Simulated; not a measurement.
TiRh: band-structure calculation

- system: TiRh (P4/mmm, 2 atoms in the cell)
- method: DFT PBE, scalar-relativistic, plane waves, PAW, no spin polarisation

The structure comes from a database or a generator, so it may or may not be a known phase. Figures and captions count atoms from 1; the log counts them from 0 in places.

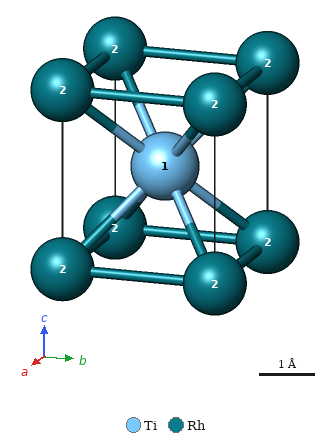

*The structure as given in the input (ball-and-stick view of the cell of the calculation, seen slightly off an axis; atoms are numbered from 1 in the order of the input). An atom can appear more than once, as a periodic image.*

Near neighbours in the periodic cell (some may lie outside the picture): Ti has 8 Rh at 2.70 Å and 4 Ti at 2.96 Å; Rh has 4 Rh at 2.96 Å and 8 Ti at 2.70 Å.

## Results in brief

| quantity | value |
| --- | --- |
| outcome | converged |
| space group (tolerance 0.01 Å) | P4/mmm (123) |
| electrons treated | 29 |
| free energy | −8904.0423 eV |
| Fermi energy | 18.365 eV |
| gap on the k-point mesh | none (metallic) |
| pressure | −0.01 GPa |
| largest force (length of the vector) | under 0.001 eV/Å |
| hardware | 1 thread of Arm Neoverse V1, 24 GiB of memory available, shared host |
| wall time | 49 s |
| peak memory | 0.58 GiB |

## The input
```yaml
crystal:
  lattice:
    - [2.9606152946, 0.0, 0.0]
    - [0.0, 2.9606152946, 0.0]
    - [0.0, 0.0, 3.4193512256]
  atoms:
    - { symbol: Ti, position: [0.5, 0.5, 0.5] }
    - { symbol: Rh, position: [0.0, 0.0, 0.0] }
basis:
  ecutwfc: 420
kpoints:
  mp_grid: { grid: [18, 18, 16] }
  band_path:
    path:
      - [[0.0, 0.0, 0.0], [0.0, 0.5, 0.0], [0.5, 0.5, 0.0], [0.0, 0.0, 0.0], [0.0, 0.0, 0.5], [0.0, 0.5, 0.5], [0.5, 0.5, 0.5], [0.0, 0.0, 0.5]]
      - [[0.0, 0.5, 0.0], [0.0, 0.5, 0.5]]
      - [[0.5, 0.5, 0.0], [0.5, 0.5, 0.5]]
    npoints: 14
hamiltonian:
  xc: pbe
scf:
  occupations: { method: gaussian, width: 0.1 }
  n_extra_bands: 6
output:
  forces: true
  stress: true
  eigenvalues: true
  populations: true
  dos: { projected: true, de: 0.02, nscf_kmesh: { grid: [22, 22, 20] } }
  bader: true
  write_density: true
  write_potential: true
  elf: true
  volumetric_format: npy
```

Command:
```bash
dft run input.yaml --threads 1 --pin off --max-ram 2560MiB --backend cpu --events-out ev --progress --plain --runs-dir out
```

## Log
```
scf.n_extra_bands = 6 over 15 filled bands (N_el = 29.0): the run solves 21 bands
Engine: dft, aarch64-unknown-linux-gnu
Pseudopotentials: kind: paw
Pseudopotential: Ti, paw, valence charge 12, recommended cutoff 420 eV (normal), Ti.paw
Pseudopotential: Rh, paw, valence charge 17, recommended cutoff 420 eV (normal), Rh.paw
Functional definition: PBE
  parameter kappa = 0.804
  parameter beta = 0.06672455060314922
  exchange = pbe_x(kappa = kappa, mu = beta*pi^2/3)
  correlation = pbe_c(beta = beta)
Crystal: 2 atoms, lattice volume = 29.971 Å³
Basis set: ecut = 420 eV, 575 PW (Γ), exchange–correlation on 40×40×48 points (8 copies of the dense FFT grid, shifted against one another)
Bands: 21, of which v1, the nominal top of the filled ones, is band 15 counted from 1 (14 counted from 0)
Symmetry: 16 space group operations
Space group: P4/mmm (ITA 123), of the structure as read, at distance tolerance 3.1e-5 Å
k-points: 495 of 5184
Non-local potential: Ti, projectors of the file, l = 0: 3, l = 1: 2, l = 2: 3, l = 3: 1
Non-local potential: Rh, projectors of the file, l = 0: 3, l = 1: 2, l = 2: 2, l = 3: 1
PAW form: soft (Blöchl's): semilocal exchange-correlation on the pseudo side does not see the compensation charge
PAW one-centre angular grid: Ti, 590 points (default); XC on 64 Gauss nodes
PAW one-centre angular grid: Rh, 590 points (default); XC on 64 Gauss nodes
Initial density: superposition of atomic densities (neutral atoms: chi_scale 0, normalization atom), corrected by the library's trained network
Initial wavefunctions: pseudopotential atomic-orbital guess
Functional: x = pbe(κ = 0.804, μ = 0.2195149727645171), c = pbe(β = 0.06672455060314922)
SCF iter   1: F=—  HF=-8904.041966 eV  |F-HF|=—  |Δ(HF+E_count)|=         —  Δρ=4.24e-3  dr2=1.63e-3  ethr=1.77e-3  ⟨swp⟩=4.5  Hψ=39890  notcnv=0
preconditioner: auto → none  [metal: Δε(μ)=0.003 eV  Ē_g=6.424 eV  σ=0.100 eV  W_gap=0.02  n_scr=6 (ndim 8)  ℏωp=24.5 eV  f_vac=0.000  D(μ)=2.66/eV (n_scr^D=28)  sad-step TF]
SCF iter   2: F=—  HF=-8904.042362 eV  |F-HF|=—  |Δ(HF+E_count)|=   3.96e-4  Δρ=1.93e-3  dr2=5.93e-4  ethr=5.61e-6  ⟨swp⟩=2.1  Hψ=17775  notcnv=0
SCF iter   3: F=—  HF=-8904.042305 eV  |F-HF|=—  |Δ(HF+E_count)|=   5.69e-5  Δρ=3.75e-4  dr2=5.90e-5  ethr=2.05e-6  ⟨swp⟩=1.0  Hψ=9809  notcnv=0
SCF iter   4: F=—  HF=-8904.042317 eV  |F-HF|=—  |Δ(HF+E_count)|=   1.22e-5  Δρ=1.11e-4  dr2=3.64e-6  ethr=2.04e-7  ⟨swp⟩=1.1  Hψ=9882  notcnv=0
iter 5 did not close the SCF: its close was put off for the readings that it lacked (scf_convergence_deferred on its scf_iter line)
SCF iter   5: F=-8904.042316 eV  HF=-8904.042316 eV  |F-HF|=1.11e-9  |Δ(HF+E_count)|=   7.06e-7  Δρ=1.44e-5  dr2=2.10e-8  ethr=1.25e-8  ⟨swp⟩=2.1  Hψ=13399  notcnv=0
SCF iter   6: F=-8904.042316 eV  HF=-8904.042316 eV  |F-HF|=4.80e-10  |Δ(HF+E_count)|=   2.94e-9  Δρ=3.77e-6  dr2=1.30e-9  ethr=7.23e-11  ⟨swp⟩=7.8  Hψ=59407  notcnv=0
SCF 1 converged in 6 iterations: F = -8904.042316 eV  dr2 = 1.30e-9
  greatest PAW one-centre occupation: 1.000 electrons in one spin orbital (limit 2), on the Rh atom at site 1 (counted from 0), in its partial waves of l = 0
```

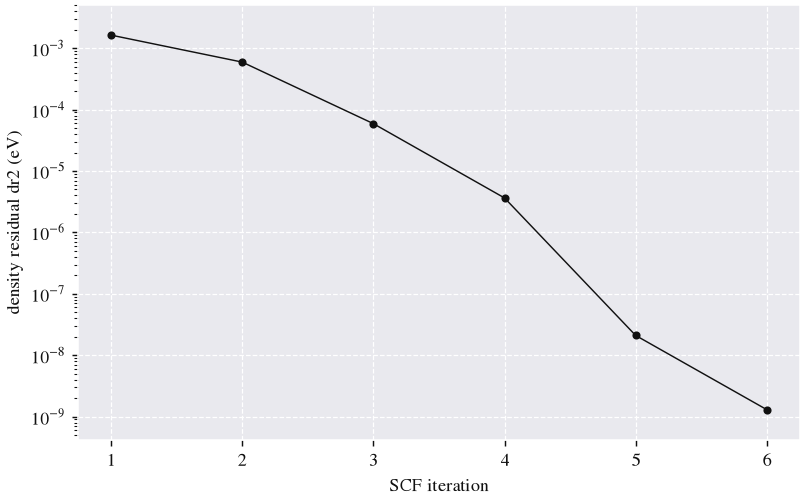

*Convergence of the self-consistent field: density residual dr2 against the SCF iteration.*

The residual falls at every step.

```
NSCF: frozen V_eff on 129 k-points
NSCF: frozen V_eff on 858 k-points
SCF converged after 6 iterations
Free energy (F): -8904.042316 eV
Harris-Foulkes:  -8904.042316 eV  (|F-HF|=4.80e-10)
Internal energy: -8904.029062 eV  (E = F + TS)
E sigma→0 (E₀):  -8904.035689 eV
Entropy (-TS):   -0.013254 eV (-6.627 meV/atom)
Fermi energy:    18.364973 eV
--- Per-component energies (eV) ---
  E_band       = -261.285869
  E_kinetic    = 846.236026
  E_local      = -2480.056288  (includes V_loc(G=0)·N_el)
  E_nonlocal   = 361.235906
  E_hartree    = 927.151850
  E_xc         = -320.349014
  E_vxc        = -401.812521  (∫ρ·V_xc dr)
  E_paw        = -4633.940497  (= ΣΔE_a)
  E_vpaw       = -441.194115  (= ΣTr[D̂ρ^β])
  E_aug_tail   = 0.000974  (compensation charges beyond the density's cutoff)
  E_ewald      = -3604.308019
  E_smearing   = -0.013254  (= −TS)
  E_closure    = 0.000000  (closes the sum)
  Σ components = -8904.042316   (vs F -8904.042316, Δ=0.00e0)
--- Forces (eV/Å), atoms counted from 1 ---
  atom   1  Ti     0.00000000    -0.00000000     0.00000000
  atom   2  Rh    -0.00000000     0.00000000     0.00000000
  max |Σ_I F_I| component: 2.17e-29 eV/Å
--- Stress (GPa, compression-positive) ---
       -0.026370       0.000000       0.000000
        0.000000      -0.026370       0.000000
        0.000000       0.000000       0.032328
  P = ⅓ Tr σ = -0.0068 GPa (-0.068 kbar)
--- Band table (eV; the first three rows and the last of 495) ---
  k-point 0: bands = ["-60.4316", "-39.0350", "-28.3109", "-28.2651", "-28.2651", "-15.2396", "-15.1205", "-15.1205", "11.0168", "13.2356", "13.4005", "15.9842", "15.9842", "16.7968", "18.5851", "19.6577", "20.9241", "21.0374", "21.0374", "24.3938", "28.6077"]
  k-point 1: bands = ["-60.4316", "-39.0349", "-28.3116", "-28.2650", "-28.2650", "-15.2432", "-15.1206", "-15.1206", "11.0797", "13.2718", "13.4250", "15.9911", "15.9911", "16.8086", "18.5361", "19.6409", "20.9047", "20.9557", "20.9557", "24.1495", "28.7633"]
  k-point 2: bands = ["-60.4314", "-39.0347", "-28.3135", "-28.2646", "-28.2646", "-15.2537", "-15.1210", "-15.1210", "11.2653", "13.3771", "13.4972", "16.0119", "16.0119", "16.8425", "18.3954", "19.5849", "20.7335", "20.7335", "20.8492", "23.5144", "29.2072"]
  k-point 494: bands = ["-60.4088", "-38.9644", "-28.3931", "-28.3931", "-28.3074", "-15.3932", "-15.3932", "-15.2667", "14.1063", "14.6078", "14.6078", "16.3197", "16.9107", "16.9107", "17.3346", "18.1129", "20.5718", "21.2991", "27.0242", "27.4039", "27.4039"]
--- Löwdin populations: 2 sites ---
  site symbol       q [e]
     0     Ti     11.6378
     1     Rh     17.1248
  spilling = 0.008186 (of n_electrons = 29.000000)
--- Bader charges: 2 sites ---
  site symbol  charge [e]  shift [e]
     0     Ti      1.3217     0.0044
     1     Rh     -1.3217     0.0044
  estimated error of the sums over rays = 4.3e-4 e
```

## File bader_charges.tsv
```
# site	symbol	x_ang	y_ang	z_ang	partial_charge_e	electrons	volume_ang3	relative_density_drop	shared_charge_e	partial_wave_shift_e
# quadrature_error_electrons = 4.3e-4
0	Ti	1.4803	1.4803	1.7097	1.32174	20.67826	10.08	-	1.32174	0.00443
1	Rh	0.0000	0.0000	0.0000	-1.32174	46.32174	19.89	-	-1.32174	0.00443
```

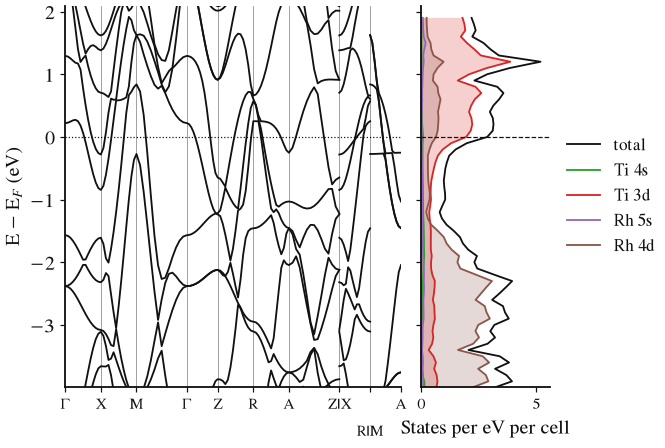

*Band structure along Γ–X–M–Γ–Z–R–A–Z|X–R|M–A and density of states (projected on Löwdin-orthogonalised atomic shells), with energies from the Fermi level.*

Bands cross the Fermi level: a metal at this level of theory.

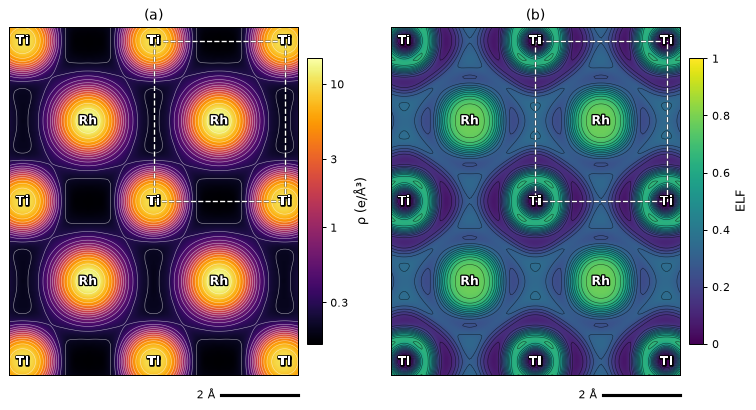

*(a) valence electron density; (b) electron localisation function on the (110) plane of the conventional cell.*

Atoms in the plane: Ti and Rh. Ti–Rh (2.70 Å): ρ is about 0.31 e/Å³ halfway; the ELF is about 0.30 at the midpoint (no shared electron pair). Away from the nuclei the density in this plane falls to 0.15 e/Å³ at its lowest. The strong features right at Ti and Rh lie inside the PAW spheres (semicore, d or f shells) and say nothing about bonding. In a PAW calculation such maps are meaningful between the atoms, not at the nuclei.

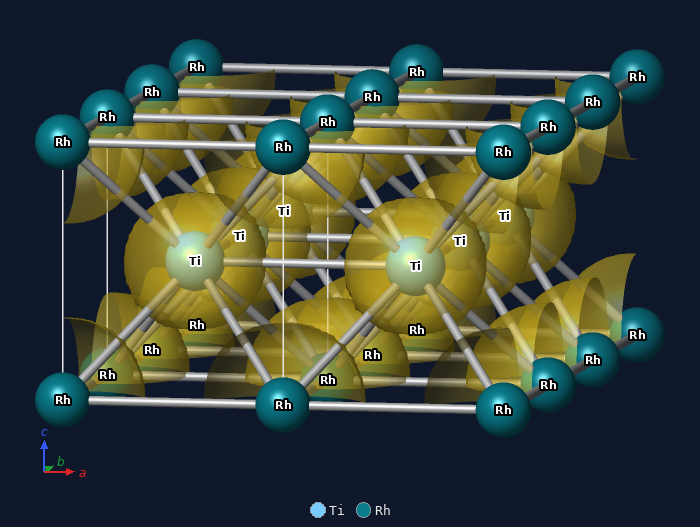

*Isosurface of the valence pseudo-density at 0.5 e/Å³ (yellow), seen slightly off an axis. Sticks mark near contacts. The outline is the cell set on symmetry axes.*

At this value the density breaks into separate islands; it holds about 80 % of the electrons treated as valence (semicore included). It is pinched off along the Ti–Rh (2.70 Å), Ti–Ti (2.96 Å) and Rh–Rh (2.96 Å) contacts. On the grid the lowest density along these lines, outside the cores, is 0.28 e/Å³ (Ti–Rh, 2.70 Å), 0.18 e/Å³ (Ti–Ti, 2.96 Å) and 0.27 e/Å³ (Rh–Rh, 2.96 Å).
